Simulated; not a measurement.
The calculation's input:

```
crystal:
  lattice:
    - [-2.1032315677, 2.1032315677, 8.9909967011]
    - [2.1032315677, -2.1032315677, 8.9909967011]
    - [2.1032315677, 2.1032315677, -8.9909967011]
  atoms:
    - { symbol: In, position: [0.3372191528, 0.3372191528, 0.0] }
    - { symbol: In, position: [0.6627808472, 0.6627808472, 0.0] }
    - { symbol: Ga, position: [0.0, 0.0, 0.0] }
    - { symbol: As, position: [0.25, 0.75, 0.5] }
    - { symbol: As, position: [0.5749206184, 0.0749206184, 0.5] }
    - { symbol: As, position: [0.9250793816, 0.4250793816, 0.5] }
basis:
  ecutwfc: 500
kpoints:
  mp_grid: { grid: [12, 12, 12] }
  band_path:
    path:
      - [[0.0, 0.0, 0.0], [0.0, 0.0, 0.5], [0.25, 0.25, 0.25], [0.0, 0.5, 0.0], [0.0, 0.0, 0.0], [0.5, 0.5, -0.5], [0.26368039, 0.73631961, -0.26368039]]
      - [[-0.26368039, 0.26368039, 0.26368039], [0.0, 0.0, 0.0]]
      - [[0.0, 0.0, 0.5], [-0.02736078, 0.02736078, 0.5]]
      - [[0.5, 0.5, -0.02736078], [0.5, 0.5, -0.5]]
    npoints: 14
hamiltonian:
  xc: r2scan
scf:
  occupations: { method: gaussian, width: 0.01 }
  n_extra_bands: 15
output:
  forces: true
  stress: true
  eigenvalues: true
  populations: true
  dos: { projected: true, de: 0.02, nscf_kmesh: { grid: [18, 18, 18] } }
  bader: true
  write_density: true
  write_potential: true
  elf: true
  volumetric_format: npy
```

Launched as:

```sh
dft run input.yaml --threads 1 --pin off --max-ram 2560MiB --backend cpu --events-out ev --progress --plain --runs-dir out
```

Below, planes, directions and counts refer to the conventional cell (a = 4.21 Å, b = 4.21 Å, c = 17.98 Å, α = 90.00°, β = 90.00°, γ = 90.00°).

Space group I-4m2; a cell that goes back to a database of computed crystals (as listed there, or changed since), not necessarily the ambient phase.

Level of theory: DFT r2SCAN, scalar-relativistic, plane waves, PAW.

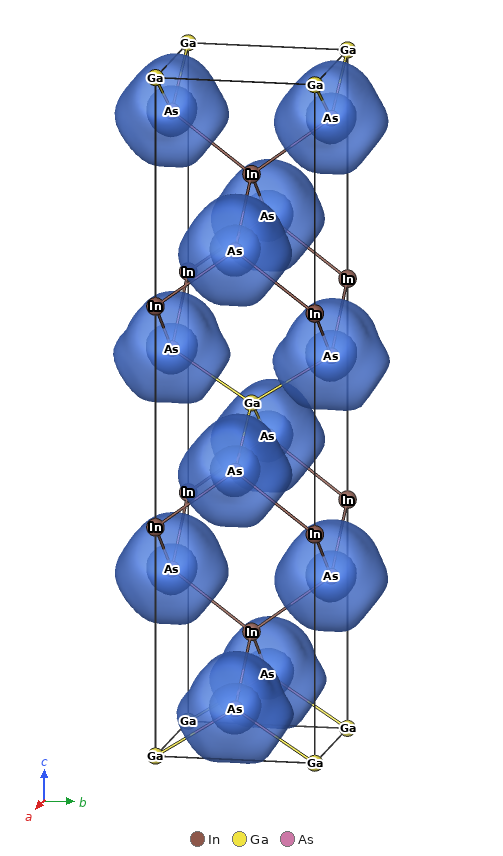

In2GaAs3. Isosurface of the ELF at 0.55 (blue), seen slightly off an axis. Core shells and regions of very low density are left out. Sticks mark near contacts.

In a PAW calculation such maps are meaningful between the atoms, not at the nuclei.

Question: Describe the localisation domains.

Answer: At this value the surface marks out six regions on As in which the atom's valence shell and bonds are merged, counted in one cell of 12 atoms. Regions shared between cells count once. Along the contacts the grid gives the following. Ga–As (2.50 Å): the ELF peaks at about 0.80 between the atoms, as expected for a covalent bond. In–As (2.62 Å): the ELF peaks at about 0.75 between the atoms (localised, covalent bonding).

The r2SCAN single point behind this (6 atoms in its input) needed 7.9 min (wall time) on one thread of Intel Xeon 6975P-C (Granite Rapids), with a peak memory of 2 GiB. The host was shared, and the program was a development build.
